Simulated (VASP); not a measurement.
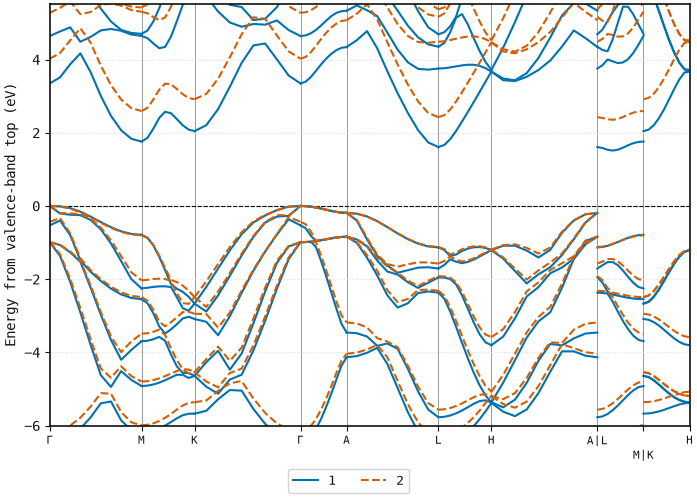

Band structures of MgAl2C2, space group P-3m1, 5 atoms in the cell (a = 3.377 Å, c = 5.817 Å (hexagonal axes)), by two methods on the same cell. Each is counted from its own valence-band top.

Which curve is which? The methods: TB-mBJ, AM05.

Answer. 1 is AM05; 2 is TB-mBJ. AM05 gives a gap of 1.51 eV along the path and TB-mBJ gives a gap of 2.35 eV along the path.

Settings. AM05: VASP PAW PBE potentials, release 64 (Al, Mg, C), no spin polarisation, no spin-orbit coupling, 7×7×4 k mesh, 520 eV cutoff, Fermi-Dirac smearing of 0.05 eV (VASP 6.6.1). TB-mBJ: VASP PAW PBE potentials, release 64 (Al, Mg, C), no spin polarisation, no spin-orbit coupling, 7×7×4 k mesh, 520 eV cutoff, Fermi-Dirac smearing of 0.05 eV (VASP).

The PAW data sets were made with another functional. LDA, GGA and most meta-GGA functionals understate gaps. TB-mBJ: this is a model potential built to give gaps, with no total energy.

Wall time of the runs with 5 atoms in the input: AM05 band structure, 69 s; TB-mBJ band structure, 2.6 min. They ran on one MPI rank of Intel Xeon Platinum 8488C (Sapphire Rapids). The times give a sense of scale, and aren't a controlled comparison. The hosts were shared with other jobs.
